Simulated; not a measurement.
System: zincblende ZnSe, space group F-43m (No. 216), 2 atoms in the primitive cell; cubic a = 5.668 Å. Run without spin-orbit coupling: PBEsol, all-electron LAPW, 6×6×6 k mesh, Fermi-Dirac smearing of 0.05 eV. Run with it: PBEsol, all-electron LAPW, relativistic spinors, 6×6×6 k mesh, Fermi-Dirac smearing of 0.05 eV. Neither carries moments.

Without spin-orbit coupling the direct gap is 1.17 eV at Γ.

**What does spin-orbit coupling change near the gap?**

The threefold valence top at Γ (six states with spin) splits into a fourfold level on top and a twofold one 0.39 eV below it, the split-off level. The vertical gap goes from 1.17 to 1.04 eV at Γ. A third of the splitting is 0.13 eV, which accounts for the change at Γ: the fourfold level rises by about that much. The smallest gap over all k points computed narrows from 1.17 eV (valence top at Γ, conduction bottom at Γ) to 1.04 eV.

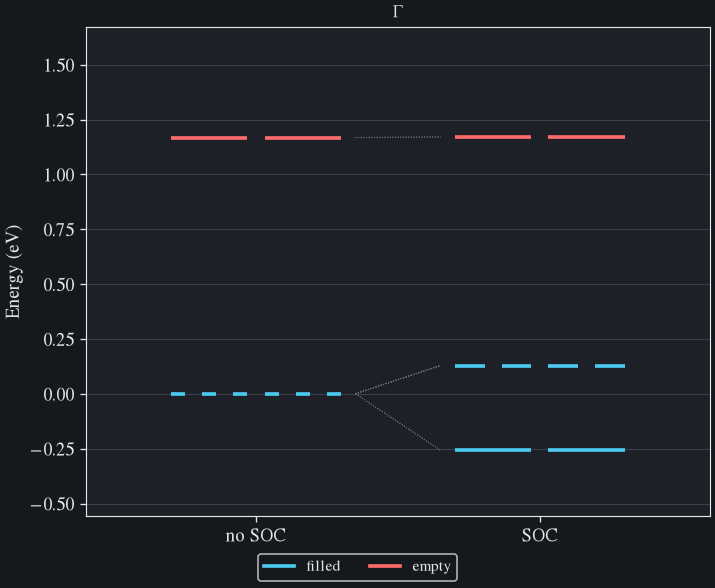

Levels at Γ, each bar one state with spin counted. Zero is the valence top without spin-orbit coupling, and the two sets are aligned on the mean of the six top valence states at Γ.

LDA, GGA and most meta-GGA functionals understate gaps.

Wall-clock times with 2 atoms in the input: PBEsol band structure, 12 s on one thread of AMD EPYC 7R13 (Zen 3); PBEsol band structure with spin-orbit coupling, 2 min on one thread of Arm Neoverse V1. The times give a sense of scale, and aren't a controlled comparison. The hosts were shared with other jobs. The program was a development build.
